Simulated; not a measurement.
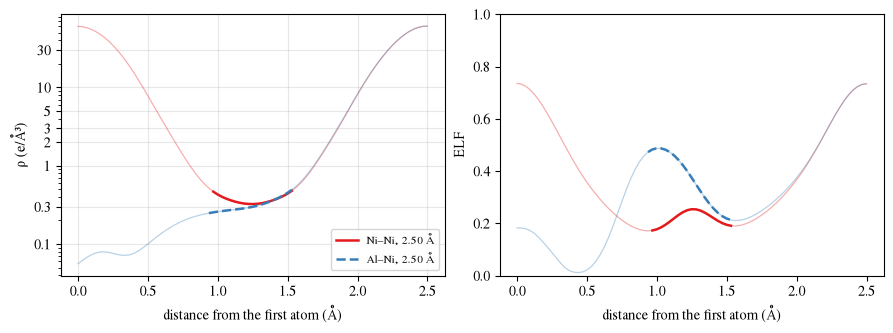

AlNi$_{3}$ (interface cell). Valence electron density and electron localisation function along straight lines between neighbouring atoms. Thin, pale parts lie inside the atomic spheres.

The program warned that a starting moment wasn't kept; spin-polarised.

Computed with DFT PBE, scalar-relativistic, plane waves, PAW.

The density is the valence pseudo-density of a PAW calculation; it isn't the true density close to the nuclei.

```xyz
16
Lattice="3.5667 0.0000 0.0000 0.0000 3.5667 0.0000 0.0000 0.0000 14.1481" Properties=species:S:1:pos:R:3 pbc="T T T"
Al    0.0000    0.0000    0.0208
Ni    0.0000    1.7833    1.7685
Ni    1.7833    0.0000    1.7685
Ni    1.7833    1.7833   14.1285
Al    0.0000    0.0000    3.5162
Ni    0.0000    1.7833    5.3055
Ni    1.7833    0.0000    5.3055
Ni    1.7833    1.7833    3.5565
Ni    0.0000    0.0000    7.0545
Ni    0.0000    1.7833    8.8425
Ni    1.7833    0.0000    8.8425
Al    1.7833    1.7833    7.0948
Ni    0.0000    0.0000   10.6306
Ni    0.0000    1.7833   12.3796
Ni    1.7833    0.0000   12.3796
Al    1.7833    1.7833   10.5903
```

### Compare the contacts.

Ni–Ni (2.50 Å): ρ at the midpoint is about 0.32 e/Å³; the ELF is about 0.25 at the midpoint; no localised pair shows between them.
Al–Ni (2.50 Å): ρ is about 0.3 e/Å³ halfway; the ELF is about 0.35 at the midpoint.

Run time: a run of the PBE cell relaxation behind this (16 atoms in its input) took 6.5 min (wall time) on 4 threads of Arm Neoverse V1, with a peak memory of 1.8 GiB. Command: `dft run input.yaml --threads 4 --pin off --max-ram 12288MiB --backend cpu --events-out ev --progress --plain --runs-dir out`. The host was shared with other jobs. The program was a development build.
